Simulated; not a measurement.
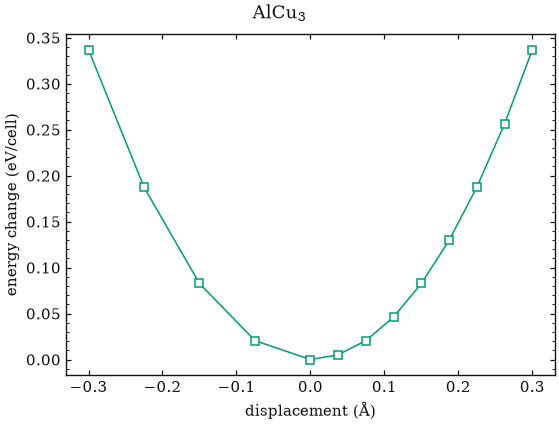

Plotted: energy change against displacement for AlCu₃, space group Pm-3m (No. 221).

Structure:
```yaml
crystal:
  lattice:
    - [3.63187, 0.00000, 0.00000]
    - [0.00000, 3.63187, 0.00000]
    - [0.00000, 0.00000, 3.63187]
  atoms:
    - { symbol: Al, position: [0.00000, 0.00000, 0.00000] }
    - { symbol: Cu, position: [0.50000, 0.50000, 0.00000] }
    - { symbol: Cu, position: [0.50000, 0.00000, 0.50000] }
    - { symbol: Cu, position: [0.00000, 0.50000, 0.50000] }
```

Method: one atom of a crystal moved along a line, all else fixed, by plane-wave density functional theory with PAW datasets, free energies less that of the undisturbed cell, pressure positive in compression; scalar-relativistic. Level: PBEsol, no spin polarisation.

| setting | value |
| --- | --- |
| wave cutoff | 420 eV |
| k mesh | 14×14×14 |
| occupations | Gaussian |
| smearing width | 0.15 eV |
| k shift | (0, 0, 0) (mesh steps) |
| start | relaxed |
| moved atom | 1 |
| direction | (−1, 0, 0) (Cartesian unit vector) |

The points at displacement −0.225, −0.075, 0.15 and 0.3 follow from computed ones by symmetry.

From this curve and the settings, what does the calculation give for the force along the direction (sum over moved atoms) and pressure at the same points?

The force along the direction (sum over moved atoms) falls from 2.30 eV/Å at displacement −0.3000 Å to −2.30 eV/Å at 0.3000 Å, and changes sign near 0.000 Å. The pressure goes from 3.445 GPa at displacement −0.3000 Å to 3.445 GPa at 0.3000 Å, not monotonically, with a low of 0.040 GPa at 0.0000 Å.

| displacement (Å) | force along the direction (sum over moved atoms) (eV/Å) | pressure (GPa) |
| --- | --- | --- |
| −0.3000 | 2.30 | 3.445 |
| −0.2250 | 1.69 | 1.952 |
| −0.1500 | 1.11 | 0.889 |
| −0.0750 | 0.55 | 0.252 |
| 0.0000 | 0.00 | 0.040 |
| 0.0375 | −0.27 | 0.092 |
| 0.0750 | −0.55 | 0.252 |
| 0.1125 | −0.83 | 0.517 |
| 0.1500 | −1.11 | 0.889 |
| 0.1875 | −1.40 | 1.367 |
| 0.2250 | −1.69 | 1.952 |
| 0.2625 | −1.99 | 2.645 |
| 0.3000 | −2.30 | 3.445 |

Run times: 9 of the runs behind this (PBEsol single point; inputs of 4 atoms) took 9.6 to 57 s of wall time each (median 38 s), on one thread of Intel Xeon Platinum 8259CL (Skylake/Cascade Lake). Launch command: `dft run input.yaml --threads 1 --pin off --max-ram 2560MiB --backend cpu --events-out ev --progress --plain --runs-dir out`. The hosts were shared with other jobs. The program was a development build.
